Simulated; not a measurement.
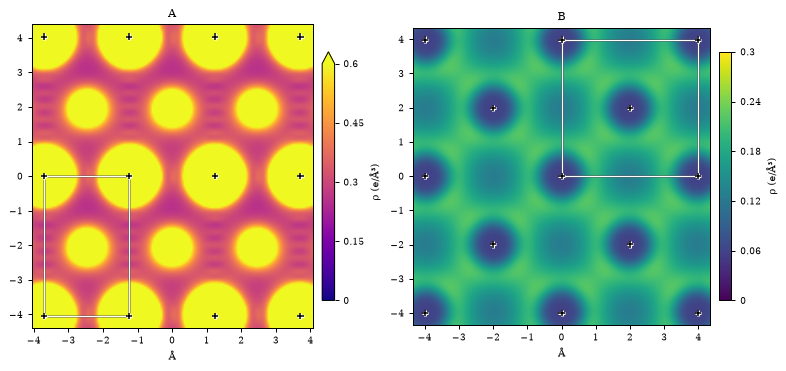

The valence charge density (pseudo) of 2 systems, each on a plane through atoms (crosses mark nuclei in the plane).

Computed with DFT r2SCAN, scalar-relativistic, plane waves, PAW.

System 1: Al, the (100) plane of the conventional cell. Space group Fm-3m; computed without spin polarisation.

```
Al
1.0
     3.99201    0.00000    0.00000
     0.00000    3.99201    0.00000
     0.00000    0.00000    3.99201
Al
4
Direct
  0.00000 0.00000 0.00000
  0.50000 0.50000 0.00000
  0.50000 0.00000 0.50000
  0.00000 0.50000 0.50000
```

System 2: Co, the (100) plane of the conventional cell. Space group P-3m1; a cell that goes back to a database of computed crystals (as listed there, or changed since), not necessarily the ambient phase; spin-polarised.

> Match each panel to its system.

Panel A is system 2, Co: the plane holds Co. Co–Co (2.47 Å): the density is about 0.37 e/Å³ at the midpoint. Panel B is system 1, Al: the plane holds Al. Al–Al (2.82 Å): ρ is about 0.21 e/Å³ halfway.

Wall time of the runs: r2SCAN single point, 10 s; r2SCAN cell relaxation (2 atoms), 3.9 min. They ran on one thread of Arm Neoverse V2. The times give a sense of scale, and aren't a controlled comparison. The hosts were shared with other jobs. The program was a development build.
